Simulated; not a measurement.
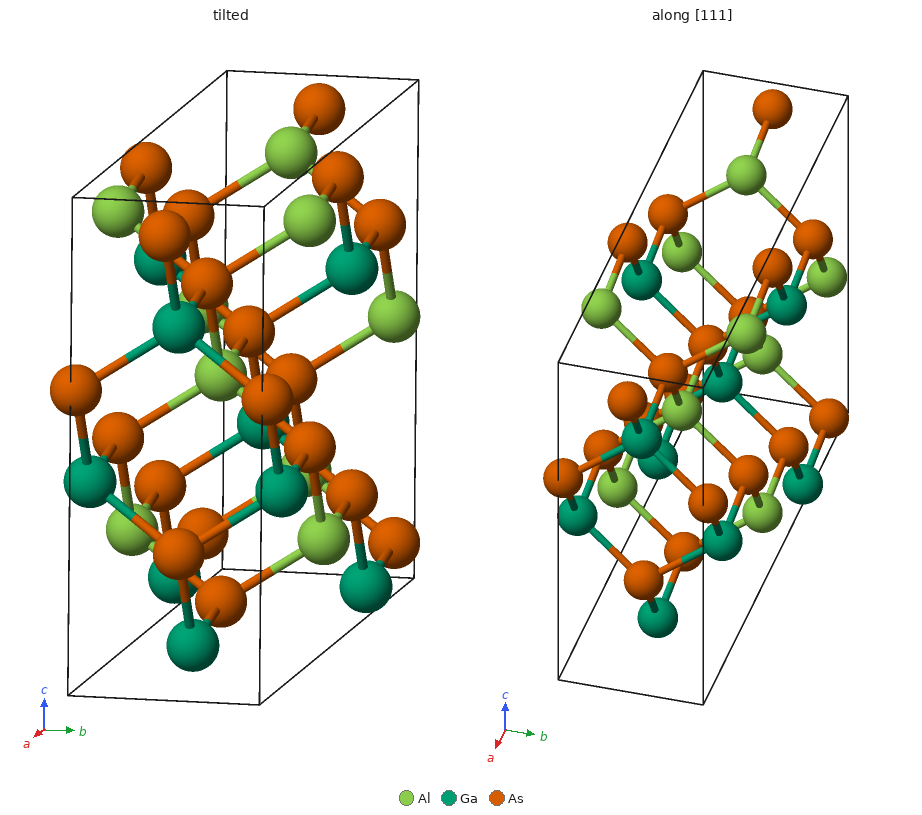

An orthographic ball-and-stick view of the structure, slightly off an axis and along [111]. One conventional unit cell is framed, with atoms on its boundary repeated. Cell: a = 13.295 Å, b = 4.011 Å, c = 10.270 Å, α = 90.00°, β = 92.23°, γ = 90.00°.

What can be read from this drawing?

Formula: AlGaAs₂. Its lattice is base-centred monoclinic, its space group Cm (No. 8). The cell has 24 atoms, namely 6 Al, 6 Ga, 12 As. Within bonding distance, the neighbour counts come to Al 3 to 4 (mean 3.7), Ga 2 to 4 (mean 3.3) and As 2 to 4 (mean 3.5).

Origin of the cell: a structure listed in the Materials Project. The cell was then strained or its atoms displaced on purpose. It was run through an electronic-structure code as a DFT input.

At this level of theory the run's own cell isn't at rest (force components up to 0.9 eV/Å), so its distances can differ from those at equilibrium, the more so the softer the solid.

The r2SCAN single point behind this (12 atoms in its input) needed 1.7 min of wall time on 2 threads of Intel Xeon at 2.7 GHz, with a peak memory of 1.6 GiB. The host was shared, so the time is rough. The program was a development build.
